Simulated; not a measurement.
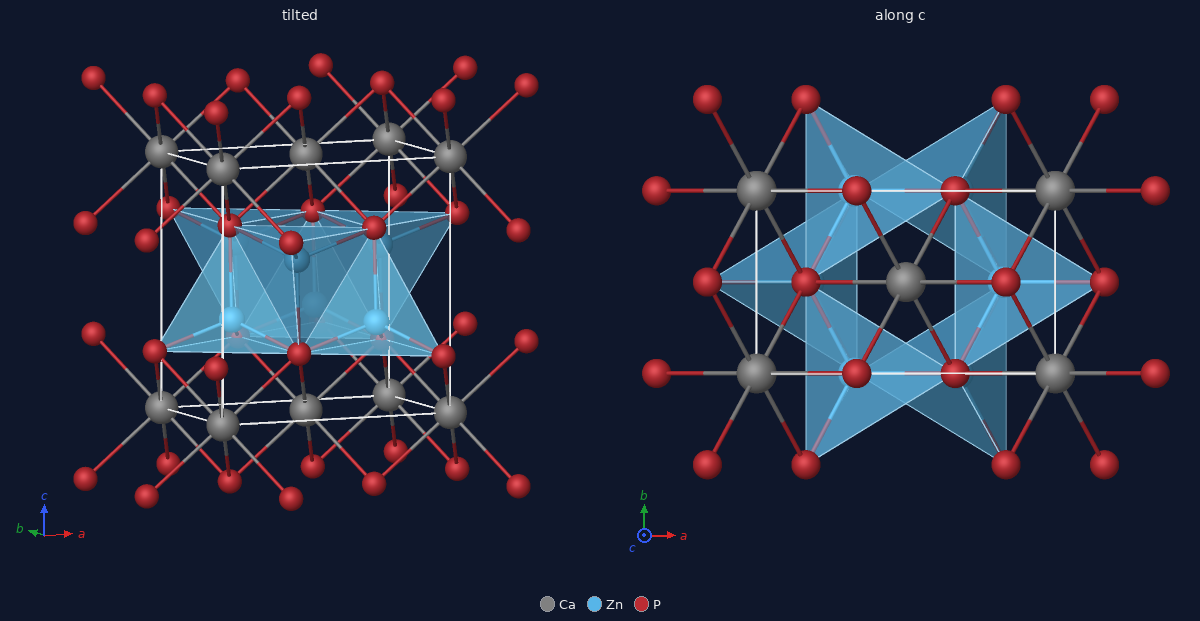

The figure gives a polyhedral picture of the atoms, viewed slightly off an axis and along the c axis. The frame is the conventional unit cell; atoms at its boundary are shown with their periodic copies. Some neighbours outside the box are added.

CaZn2P2, space group C2/m (No. 12), a = 6.561 Å, b = 4.014 Å, c = 6.811 Å, α = 90.00°, β = 90.00°, γ = 90.00°. Its origin is a structure based on an entry of the Crystallography Open Database. The cell was then strained or its atoms displaced on purpose. It was run through an electronic-structure code as a DFT input.

This one geometry was computed with an electronic-structure code (DFT, plane waves, PAW) at three levels of theory: HSE06, r2SCAN and PBE. It was relaxed with r2SCAN and then strained.

How does the band gap change with the level of theory?

PBE: a gap of 0.28 eV, indirect; r2SCAN: a gap of 0.53 eV, indirect; HSE06: a gap of 0.93 eV, indirect.

Collect the results in a table.

| level | cutoff (eV) | k-mesh of the run's cell | gap (eV) | pressure (GPa) |
| --- | --- | --- | --- | --- |
| HSE06 | 420 | 6×6×2 | 0.93 | 6.7 |
| r2SCAN | 500 | 12×12×4 | 0.53 | 5.2 |
| PBE | 420 | 12×12×4 | 0.28 | 6.6 |

Gaps are taken on the k-mesh, the band path or extra points of each run.

Wall times with 5 atoms in the input: PBE single point, 8.4 s; r2SCAN single point, 21 s; HSE06 single point, 77 s. They ran on 4 threads of Arm Neoverse V1. Launch command: `dft run input.yaml --threads 4 --pin off --max-ram 4608MiB --backend cpu --events-out ev --progress --plain --runs-dir out`. This isn't a like-for-like benchmark. The hosts were shared with other jobs. The program was a development build.
